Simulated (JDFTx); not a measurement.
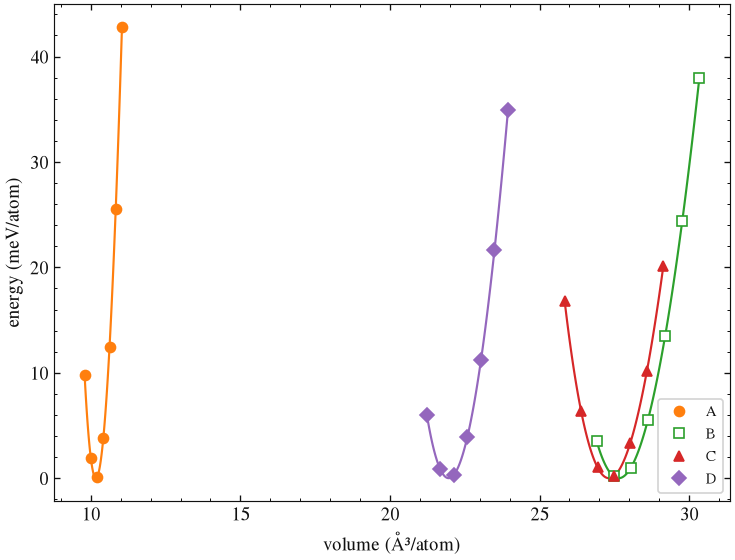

The picture above shows the energy against volume, with one curve for each compound, for AlN, GaAs, GaSb and InAs (all in space group F-43m (No. 216)). The labels are replaced by letters.

Computed with JDFTx 1.7.0 (patched build): plane-wave DFT, no spin polarisation; energies at scaled volumes of the given cell, shape and fractions fixed, counted from the fit's minimum, third-order Birch-Murnaghan fit. Level: LDA.

- occupations: Fermi–Dirac
- smearing width: 0.05 eV
- potentials: PseudoDojo SR LDA 0.4.1 standard

**Which letter stands for which compound?**

A: AlN; B: GaSb; C: InAs; D: GaAs.
